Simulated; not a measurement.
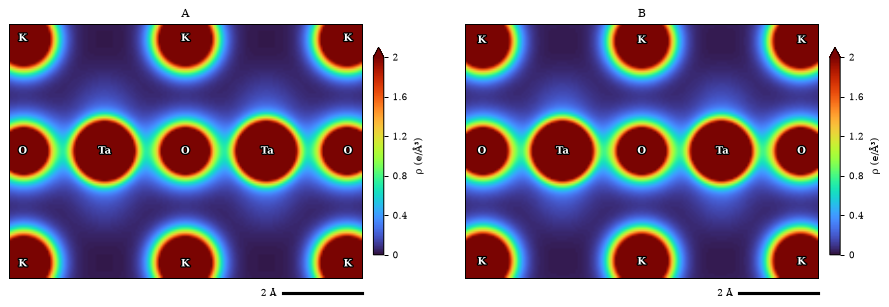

KTaO$_{3}$. The valence electron density of two cells that differ in size, on the (101̄) plane of each (indices in the axes of the calculation cell), at one length scale and on one colour scale: A has 13.3 Å³ an atom and B 12.7.

Level of theory: DFT PBEsol, scalar-relativistic, plane waves, PAW.

In a PAW calculation such maps are meaningful between the atoms, not at the nuclei.

The larger cell:

```xyz
5
Lattice="4.1097 0.0000 0.0000 0.0000 4.1097 0.0000 0.0000 0.0000 3.9477" Properties=species:S:1:pos:R:3 pbc="T T T"
K     2.0548    2.0548    1.9739
Ta    0.0000    0.0000    0.0000
O     2.0548    0.0000    0.0000
O     0.0000    2.0548    0.0000
O     0.0000    0.0000    1.9739
```

The smaller cell: a = 4.039 Å, b = 4.039 Å, c = 3.880 Å, α = 90.00°, β = 90.00°, γ = 90.00°.

### What does the compression do to the bonding and the properties?

From the larger cell to the smaller, one Ta–O contact goes from 2.05 to 2.02 Å, and the density at its midpoint from 0.75 to 0.82 e/Å³; K–O goes from 2.85 to 2.80 Å, and the density at its midpoint from 0.1 to 0.11 e/Å³; the pressure goes from −9 to 0.6 GPa; the Kohn–Sham gap goes from 1.9 eV to 2.1 eV.

Cost: of two timed runs behind this (PBEsol single point; inputs of 5 atoms), the shorter needed 22 s of wall time and the longer 23 s, on one thread of Arm Neoverse N1. Launch command: `dft run input.yaml --threads 1 --pin off --max-ram 2048MiB --backend cpu --events-out ev --progress --plain --runs-dir out`. The hosts were shared, so the times are rough. The program was a development build.
